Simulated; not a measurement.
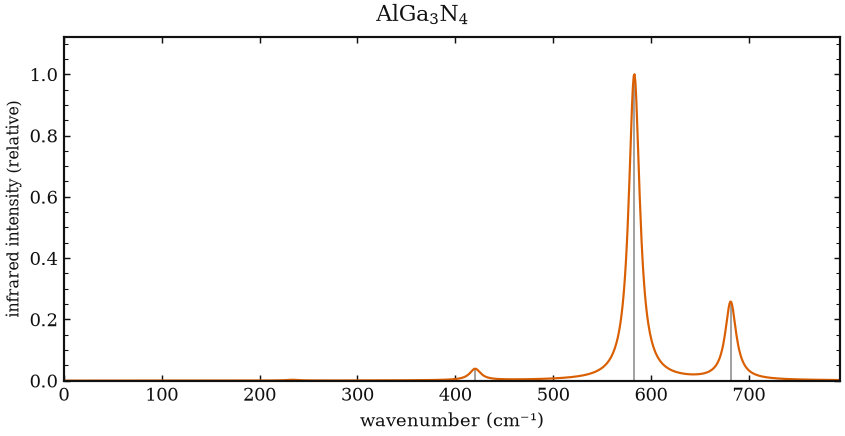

The plot gives the computed infrared spectrum of the zone-centre phonons for AlGa₃N₄, space group P-43m (No. 215). Lines are broadened by Lorentzians of 14 cm⁻¹ full width; the spectrum is scaled to its strongest line. These are zero-field (TO) frequencies; inactive modes don't show.

Starting cell:
```cif
data_structure
_symmetry_space_group_name_H-M 'P 1'
_symmetry_Int_Tables_number 1
_cell_length_a 4.4240
_cell_length_b 4.4240
_cell_length_c 4.4240
_cell_angle_alpha 90.000
_cell_angle_beta 90.000
_cell_angle_gamma 90.000
_cell_volume 86.58
loop_
_atom_site_label
_atom_site_type_symbol
_atom_site_fract_x
_atom_site_fract_y
_atom_site_fract_z
_atom_site_occupancy
Al1 Al 0.00000 0.00000 0.00000 1
Ga1 Ga 0.50000 0.50000 0.00000 1
Ga2 Ga 0.50000 0.00000 0.50000 1
Ga3 Ga 0.00000 0.50000 0.50000 1
N1 N 0.75506 0.75506 0.24494 1
N2 N 0.75506 0.24494 0.75506 1
N3 N 0.24494 0.75506 0.75506 1
N4 N 0.24494 0.24494 0.24494 1
```

How it was computed, with an electronic-structure code: infrared-active and silent optical phonons at the zone centre of an insulator with atoms at rest in the given cell, intensity summed over the level, zero macroscopic field, imaginary frequencies are negative; PAW. Level: PBEsol, no spin polarisation.

| setting | value |
| --- | --- |
| wave cutoff | 420 eV |
| k mesh | 6×6×6 |
| occupations | fixed |
| pressure | 6 GPa |

This calculation gives: strongest infrared line 582.9 cm⁻¹ and highest clear line 681.4 cm⁻¹.

Now the cell is expanded by 5.0 % in volume, to 11.37 Å³/atom. How do these quantities change?

The strongest infrared line falls from 582.9 to 543.7 cm⁻¹ (−6.7 %) and the highest clear line falls from 681.4 to 630.4 cm⁻¹ (−7.5 %). The shift of the strongest infrared line amounts to a Grüneisen parameter of 1.41.

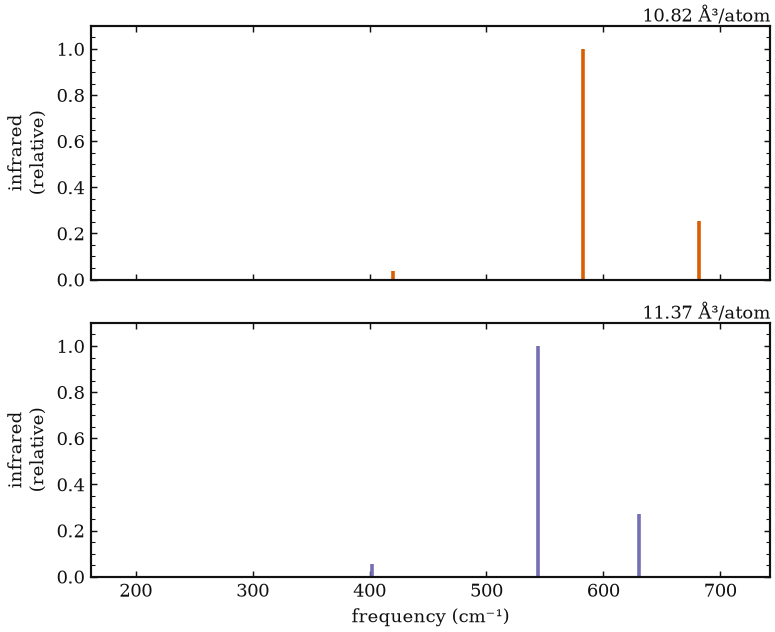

The two results together.

For both, limits of the calculation: response not fully shown to be converged on the k mesh.

Time and hardware: of two timed runs behind this (PBEsol phonon), the shorter took 98 s of wall time and the longer 1.8 min, on 2 threads of Intel Xeon 6975P-C (Granite Rapids). Launch command: `dft run input.yaml --threads 2 --pin off --max-ram 6144MiB --backend cpu --events-out ev --progress --plain --runs-dir out`. The hosts were shared with other jobs. The program was a development build.
